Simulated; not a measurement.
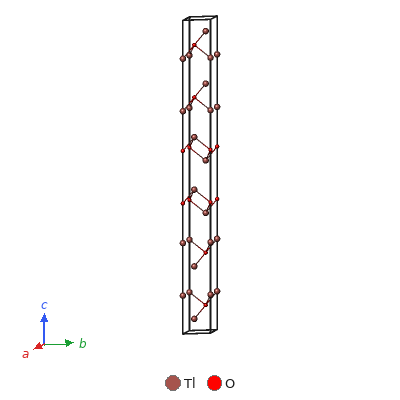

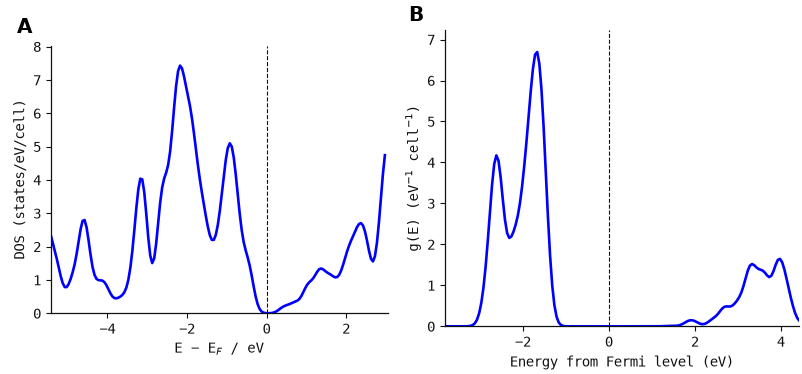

The first picture shows a structure, the second two computed total densities of states of different materials (energies from the Fermi level, put mid-gap where there is a gap; curves built from the levels of the k mesh are broadened by Gaussians of 0.3 to 0.4 eV). The structure was calculated with DFT, r2SCAN, plane waves, PAW, no spin polarisation.

> Which plot belongs to the structure shown?

A. The structure is Tl2O, space group C2/m (No. 12), 6 atoms in the cell, and the calculation gives a gap of 0.9 eV. The other plot: B is Na2S, space group Fm-3m (No. 225), 3 atoms in the cell, antifluorite type, hydrostatic strain +2.5% (r2SCAN, gap 2.8 eV).

Cost: of two timed runs behind this (r2SCAN single point; inputs of 3 to 6 atoms), the shorter needed 2 s of wall time and the longer 11 s, on 4 threads of Arm Neoverse V1. The hosts were shared, so the times are rough. The program was a development build.
